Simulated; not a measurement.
System: CaCd₂P₂, space group P-3m1 (No. 164).

Structure:
```cif
data_structure
_symmetry_space_group_name_H-M 'P 1'
_symmetry_Int_Tables_number 1
_cell_length_a 4.2770
_cell_length_b 4.2770
_cell_length_c 7.0310
_cell_angle_alpha 90.000
_cell_angle_beta 90.000
_cell_angle_gamma 120.000
_cell_volume 111.38
loop_
_atom_site_label
_atom_site_type_symbol
_atom_site_fract_x
_atom_site_fract_y
_atom_site_fract_z
_atom_site_occupancy
Ca1 Ca 0.00000 0.00000 0.00000 1
Cd1 Cd 0.33333 0.66667 0.63690 1
Cd2 Cd 0.66667 0.33333 0.36310 1
P1 P 0.33333 0.66667 0.24050 1
P2 P 0.66667 0.33333 0.75950 1
```

How it was computed, with an electronic-structure code: volume and cell lengths of one structure relaxed by several density functionals; plane waves with PAW datasets, Γ-centred k mesh. All runs: no spin polarisation.

- occupations: Gaussian
- smearing width: 0.02 eV

The space group named is that of the starting cell.

Predict the volume by functional. The cases: PBE; PBEsol; PBE+D3(BJ).

PBEsol gives 21.65 Å³/atom, PBE+D3(BJ) 21.68 Å³/atom and PBE 22.75 Å³/atom.

```tsv
functional	volume (Å³/atom)	gap on the k mesh (eV)
PBE	22.75	0.819
PBEsol	21.65	0.883
PBE+D3(BJ)	21.68	0.972
```

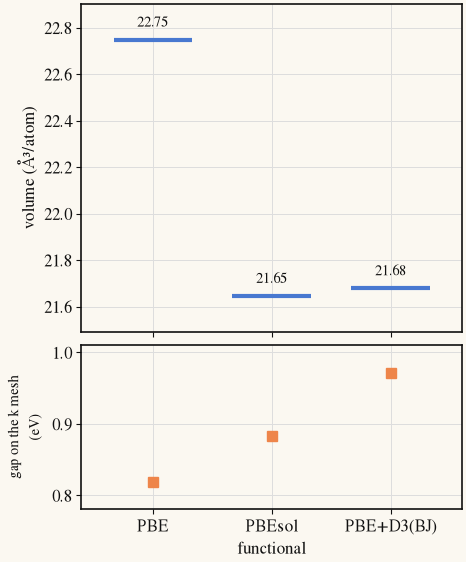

Limits of the calculation: odd k mesh can miss points on the zone edge.

Wall time of the runs with 5 atoms in the input, where recorded: PBE cell relaxation, 54 s; PBE+D3(BJ) cell relaxation, 57 s; PBEsol cell relaxation, 58 s. They ran on one thread of Arm Neoverse V1. Each time covers all that its run computed. The hosts were shared with other jobs. The program was a development build.
